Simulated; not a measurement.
# Two runs on CoPdO2

System: CoPdO2 (R-3m, 4 atoms in the cell).
Method of run A: DFT, PBEsol, PAW with the program's default frozen-core files, scalar-relativistic, spin-polarised.

The structure derives from a Materials Project entry. Text and figures count atoms from 1; the logs count them from 0 in places.

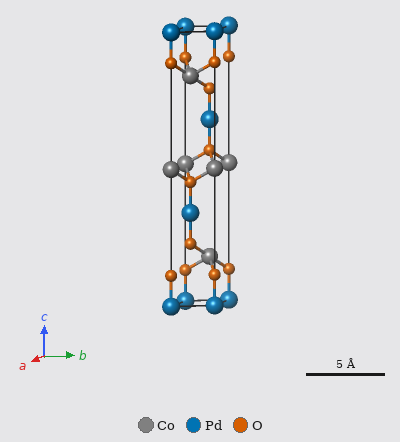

Figure 1. The structure as given in the input (ball-and-stick view of the cell 3 times as large as that of the calculation, set on its symmetry axes, seen slightly off an axis). An atom can appear more than once, as a periodic image. Near neighbours in the periodic cell (some may lie outside the picture): Co has 6 O at 1.92 Å; Pd has 2 O at 2.01 Å; O has 3 Co at 1.92 Å and 1 Pd at 2.01 Å.

### Input, run A
```yaml
crystal:
  lattice:
    - [1.4316899074, 0.8265865534, 5.9577715763]
    - [-1.4316899074, 0.8265865534, 5.9577715763]
    - [0.0, -1.6531731068, 5.9577715763]
  atoms:
    - { symbol: Co, position: [0.5, 0.5, 0.5] }
    - { symbol: Pd, position: [0.0, 0.0, 0.0] }
    - { symbol: O, position: [0.887524, 0.887524, 0.887524] }
    - { symbol: O, position: [0.112476, 0.112476, 0.112476] }
magnetization:
  spin_polarized: true
  initial_magnetization: 0.0
  spin_locking: { lock_magnetization: hard }
kpoints:
  mp_grid: { grid: [12, 12, 12] }
scf:
  occupations: { method: fermi_dirac, width: 0.08 }
  lower_state_search: "off"
hamiltonian:
  xc: pbesol
  pseudopotentials: { kind: paw }
output:
  forces: true
  stress: true
  eigenvalues: true
  write_density: true
  write_potential: true
  elf: true
  volumetric_format: npy
```

Launched with:
```bash
dft run input.yaml --threads 2 --pin off --max-ram 6144MiB --backend cpu --events-out ev --progress --plain --runs-dir out
```

Hardware: 2 threads of AMD EPYC (Zen 5), 32 GiB of memory available, shared host.

### Output, shortened to warnings, some set-up lines, iterations and results (run A)
```
Warning: output.stress: scf.convergence.dr2_threshold = 1e-7 eV (the SCF's general default) is looser than the 4e-10 eV advised for a printed stress (1e-10 eV for each atom of the cell: 4). What an SCF threshold leaves in a stress goes as its square root, and in the free energy as the threshold itself, and one threshold admits the most on a small cell: of the crystals measured, under no hybrid …
Basis set: ecut = 420 eV, 829 PW (Γ), FFT grids on a1−a2, a2, −a2+a3, exchange–correlation on 40×90×40 points (8 copies of the dense FFT grid, shifted against one another)
Symmetry: 12 space group operations
k-points: 189 of 1728
Initial density: superposition of atomic densities (chi_scale 0.1, normalization cell, long waves kept (reshape's long-wave potential 0.33 eV rms))
[...]
SCF iter   1: F=—  HF=-13128.759738 eV  |F-HF|=—  |Δ(HF+E_count)|=         —  Δρ=2.80e-1 (↑2.80e-1 ↓2.80e-1)  dr2=2.02e2  dr2_m=0.00e0  M=0.000 μB ∫|m|=0.000 μB  β_m=0.30  …
SCF iter   2: F=—  HF=-13125.327260 eV  |F-HF|=—  |Δ(HF+E_count)|=    3.43e0  Δρ=2.07e-1 (↑2.07e-1 ↓2.07e-1)  dr2=5.46e1  dr2_m=0.00e0  M=0.000 μB ∫|m|=0.000 μB  β_m=0.24  …
SCF iter   3: F=—  HF=-13120.373959 eV  |F-HF|=—  |Δ(HF+E_count)|=    4.95e0  Δρ=6.12e-2 (↑6.12e-2 ↓6.12e-2)  dr2=2.63e0  dr2_m=0.00e0  M=0.000 μB ∫|m|=0.000 μB  β_m=0.55  …
SCF iter   4: F=—  HF=-13119.828098 eV  |F-HF|=—  |Δ(HF+E_count)|=   5.46e-1  Δρ=3.40e-2 (↑3.40e-2 ↓3.40e-2)  dr2=7.41e-1  dr2_m=0.00e0  M=0.000 μB ∫|m|=0.000 μB  β_m=0.56  …
SCF iter   5: F=—  HF=-13119.890552 eV  |F-HF|=—  |Δ(HF+E_count)|=   6.25e-2  Δρ=1.83e-2 (↑1.83e-2 ↓1.83e-2)  dr2=5.40e-1  dr2_m=0.00e0  M=0.000 μB ∫|m|=0.000 μB  β_m=0.69  …
[... 5 lines ...]
SCF iter  11: F=—  HF=-13119.793035 eV  |F-HF|=—  |Δ(HF+E_count)|=   1.42e-5  Δρ=6.58e-5 (↑6.58e-5 ↓6.58e-5)  dr2=2.04e-5  dr2_m=0.00e0  M=0.000 μB ∫|m|=0.000 μB  β_m=0.83  …
SCF iter  12: F=—  HF=-13119.793038 eV  |F-HF|=—  |Δ(HF+E_count)|=   2.45e-6  Δρ=8.20e-5 (↑8.20e-5 ↓8.20e-5)  dr2=1.07e-5  dr2_m=0.00e0  M=0.000 μB ∫|m|=0.000 μB  β_m=0.78  …
SCF iter  13: F=—  HF=-13119.793037 eV  |F-HF|=—  |Δ(HF+E_count)|=   6.92e-7  Δρ=7.37e-6 (↑7.37e-6 ↓7.37e-6)  dr2=1.44e-7  dr2_m=0.00e0  M=0.000 μB ∫|m|=0.000 μB  β_m=0.89  …
SCF iter  14: F=-13119.793037 eV  HF=-13119.793037 eV  |F-HF|=7.34e-8  |Δ(HF+E_count)|=   6.15e-9  Δρ=7.73e-6 (↑7.73e-6 ↓7.73e-6)  dr2=8.59e-8  dr2_m=0.00e0  M=0.000 μB …
SCF 1 converged in 14 iterations: F = -13119.793037 eV  dr2 = 8.59e-8
SCF converged after 14 iterations
Stability checked in part: among states of this total moment the steps that led to this state did not find it unstable. No probe was made; neither looks for a lower state of another moment (fixed_total_moment; see scf.lower_state_search)
Magnetization: 0.0000 μB (23.5000 up, 23.5000 down)
Absolute magnetization: 0.0000 μB (∫|ρ↑−ρ↓|)
Spin contamination: 0.0000 ħ² per cell (⟨S²⟩ above its minimum at these occupations)
Per-site moments (μB) at R_I (Å): [(0.0, 0.7903550643110046), (0.0, 0.8292565658221992), (0.0, 0.7903550643110047), (0.0, 0.7903550643110046)]
Free energy (F): -13119.793037 eV
Harris-Foulkes:  -13119.793037 eV  (|F-HF|=7.34e-8)
Internal energy: -13119.766431 eV  (E = F + TS)
E sigma→0 (E₀):  -13119.779734 eV
Entropy (-TS):   -0.026606 eV (-6.652 meV/atom)
Fermi energy:    14.151117 (↑ 14.151117, ↓ 14.151117) eV
--- Per-component energies (eV) ---
  E_band       = -519.233400
  E_kinetic    = 1308.885186
  E_local      = -6090.275250  (includes V_loc(G=0)·N_el)
  E_nonlocal   = 772.545295
  E_hartree    = 2484.451977
  E_xc         = -467.848641
  E_vxc        = -598.426022  (∫ρ·V_xc dr)
  E_paw        = -5468.460499  (= ΣΔE_a)
  E_vpaw       = -880.882529  (= ΣTr[D̂ρ^β])
  E_aug_tail   = 0.004937  (compensation charges beyond the density's cutoff)
  E_ewald      = -5659.630956
  E_core_change = 0.561519  (= ΣΔE_core)
  E_smearing   = -0.026606  (= −TS)
  E_closure    = -0.000000  (closes the sum)
  Σ components = -13119.793037   (vs F -13119.793037, Δ=0.00e0)
--- Forces (eV/Å), atoms counted from 1 ---
  atom   1  Co    -0.00000000    -0.00000000    -0.00000000
  atom   2  Pd    -0.00000000     0.00000000     0.00000000
  atom   3  O      0.00000000    -0.00000000    -0.27049071
  atom   4  O      0.00000000     0.00000000     0.27049071
  max |Σ_I F_I| component: 1.11e-16 eV/Å
--- Stress (GPa, compression-positive) ---
       -9.682535       0.000000       0.000000
        0.000000      -9.682535      -0.000000
        0.000000      -0.000000     -10.959838
  P = ⅓ Tr σ = -10.1083 GPa (-101.083 kbar)
```

For run B the input was changed thus:
```diff
-    - { symbol: Co, position: [0.5, 0.5, 0.5] }
+    - { symbol: Co, position: [0.5, 0.5, 0.5], spin: 0.15 }
-  initial_magnetization: 0.0
+  initial_magnetization: 0.15
```

Predict how the results change.

The total moment is fixed by the input in run A and run B, so the state need not be the lowest. With the same functional and potentials, run B lies 1.7 meV per atom higher. The net moment of the cell goes from 0.00 to 0.15 μB. The SCF takes 16 iterations against 14. On the same kind of shared host run B took about 1.9 times as long.

### Output, shortened to warnings, some set-up lines, iterations and results (run B)
```
Warning: output.stress: scf.convergence.dr2_threshold = 1e-7 eV (the SCF's general default) is looser than the 4e-10 eV advised for a printed stress (1e-10 eV for each atom of the cell: 4). What an SCF threshold leaves in a stress goes as its square root, and in the free energy as the threshold itself, and one threshold admits the most on a small cell: of the crystals measured, under no hybrid …
Basis set: ecut = 420 eV, 829 PW (Γ), FFT grids on a1−a2, a2, −a2+a3, exchange–correlation on 40×90×40 points (8 copies of the dense FFT grid, shifted against one another)
Symmetry: 12 space group operations
k-points: 189 of 1728
Initial density: superposition of atomic densities (chi_scale 0.1, normalization cell, long waves kept (reshape's long-wave potential 0.33 eV rms))
[...]
SCF iter   1: F=—  HF=-13128.752301 eV  |F-HF|=—  |Δ(HF+E_count)|=         —  Δρ=2.88e-1 (↑2.72e-1 ↓2.88e-1)  dr2=2.02e2  dr2_m=2.71e-2  M=0.150 μB ∫|m|=0.150 μB  β_m=0.30  …
SCF iter   2: F=—  HF=-13125.316803 eV  |F-HF|=—  |Δ(HF+E_count)|=    3.44e0  Δρ=2.09e-1 (↑2.04e-1 ↓2.09e-1)  dr2=5.45e1  dr2_m=4.49e-3  M=0.150 μB ∫|m|=0.156 μB  β_m=0.24  …
SCF iter   3: F=—  HF=-13120.367238 eV  |F-HF|=—  |Δ(HF+E_count)|=    4.95e0  Δρ=6.24e-2 (↑6.24e-2 ↓6.06e-2)  dr2=2.71e0  dr2_m=2.05e-3  M=0.150 μB ∫|m|=0.150 μB  β_m=0.55  …
SCF iter   4: F=—  HF=-13119.820712 eV  |F-HF|=—  |Δ(HF+E_count)|=   5.47e-1  Δρ=3.52e-2 (↑3.52e-2 ↓3.27e-2)  dr2=7.35e-1  dr2_m=5.72e-3  M=0.150 μB ∫|m|=0.152 μB  β_m=0.57  …
SCF iter   5: F=—  HF=-13119.884397 eV  |F-HF|=—  |Δ(HF+E_count)|=   6.37e-2  Δρ=1.86e-2 (↑1.81e-2 ↓1.86e-2)  dr2=5.65e-1  dr2_m=2.99e-4  M=0.150 μB ∫|m|=0.152 μB  β_m=0.69  …
[... 7 lines ...]
SCF iter  13: F=—  HF=-13119.786275 eV  |F-HF|=—  |Δ(HF+E_count)|=   8.05e-7  Δρ=6.11e-5 (↑5.82e-5 ↓6.11e-5)  dr2=5.97e-6  dr2_m=3.26e-9  M=0.150 μB ∫|m|=0.151 μB  β_m=0.79  …
SCF iter  14: F=—  HF=-13119.786275 eV  |F-HF|=—  |Δ(HF+E_count)|=   3.81e-7  Δρ=7.72e-6 (↑7.45e-6 ↓7.72e-6)  dr2=1.00e-7  dr2_m=1.70e-10  M=0.150 μB ∫|m|=0.151 μB  β_m=0.74  …
SCF iter  15: F=-13119.786275 eV  HF=-13119.786275 eV  |F-HF|=3.66e-9  |Δ(HF+E_count)|=   4.04e-9  Δρ=1.44e-6 (↑1.35e-6 ↓1.44e-6)  dr2=5.20e-9  dr2_m=4.92e-11  M=0.150 μB …
SCF iter  16: F=-13119.786275 eV  HF=-13119.786275 eV  |F-HF|=6.00e-10  |Δ(HF+E_count)|=  3.46e-10  Δρ=9.28e-7 (↑9.28e-7 ↓7.44e-7)  dr2=9.15e-10  dr2_m=4.50e-12  M=0.150 μB …
SCF 1 converged in 16 iterations: F = -13119.786275 eV  dr2 = 9.15e-10
SCF converged after 16 iterations
Stability checked in part: among states of this total moment the steps that led to this state did not find it unstable. No probe was made; neither looks for a lower state of another moment (fixed_total_moment; see scf.lower_state_search)
Magnetization: 0.1500 μB (23.5750 up, 23.4250 down)
Absolute magnetization: 0.1515 μB (∫|ρ↑−ρ↓|, with the PAW one-centre terms)
Spin contamination: 0.0002 ħ² per cell (⟨S²⟩ above its minimum at these occupations)
Per-site moments (μB) at R_I (Å): [(0.04410090841007237, 0.7903550643110046), (0.07458068076366635, 0.8292565658221992), (0.004874015518463943, 0.7903550643110047), (0.004874015518464033, 0.7903550643110046)]
Free energy (F): -13119.786275 eV
Harris-Foulkes:  -13119.786275 eV  (|F-HF|=6.00e-10)
Internal energy: -13119.761091 eV  (E = F + TS)
E sigma→0 (E₀):  -13119.773683 eV
Entropy (-TS):   -0.025183 eV (-6.296 meV/atom)
Fermi energy:    14.113676 (↑ 14.215401, ↓ 14.011951) eV
--- Per-component energies (eV) ---
  E_band       = -519.241553
  E_kinetic    = 1308.889357
  E_local      = -6090.278824  (includes V_loc(G=0)·N_el)
  E_nonlocal   = 772.555797
  E_hartree    = 2484.450189
  E_xc         = -467.850428
  E_vxc        = -598.428310  (∫ρ·V_xc dr)
  E_paw        = -5468.462684  (= ΣΔE_a)
  E_vpaw       = -880.883446  (= ΣTr[D̂ρ^β])
  E_aug_tail   = 0.004938  (compensation charges beyond the density's cutoff)
  E_ewald      = -5659.630956
  E_core_change = 0.561519  (= ΣΔE_core)
  E_smearing   = -0.025183  (= −TS)
  E_closure    = -0.000000  (closes the sum)
  Σ components = -13119.786275   (vs F -13119.786275, Δ=0.00e0)
--- Forces (eV/Å), atoms counted from 1 ---
  atom   1  Co     0.00000000    -0.00000000     0.00000000
  atom   2  Pd     0.00000000     0.00000000     0.00000000
  atom   3  O      0.00000000    -0.00000000    -0.27331760
  atom   4  O      0.00000000     0.00000000     0.27331760
  max |Σ_I F_I| component: 2.10e-30 eV/Å
--- Stress (GPa, compression-positive) ---
       -9.643529       0.000000       0.000000
        0.000000      -9.643529      -0.000000
        0.000000      -0.000000     -10.831599
  P = ⅓ Tr σ = -10.0396 GPa (-100.396 kbar)
```

### The two runs side by side

| quantity | run A | run B |
| --- | --- | --- |
| outcome | converged | converged |
| free energy per atom (eV) | −3279.9483 | −3279.9466 |
| energy per atom, smearing taken to zero (eV) | −3279.9449 | −3279.9434 |
| net moment of the cell (μB) | 0.00 | 0.15 |
| absolute moment of the cell (μB) | 0.00 | 0.15 |
| pressure (GPa) | −10.11 | −10.04 |
| largest force (eV/Å) | 0.270 | 0.273 |
| SCF iterations | 14 | 16 |
| irreducible k-points | 189 | 189 |
| plane waves at Γ | 829 | 829 |
| wall time (shared host) | 3.7 s | 7 s |

For both runs: Warnings: the SCF threshold is looser than advised for the printed stress. For run A: The cell is under a tension of 10.1 GPa at this level, so it is not at its volume of zero pressure. For run B: The cell is under a tension of 10.0 GPa at this level, so it is not at its volume of zero pressure.
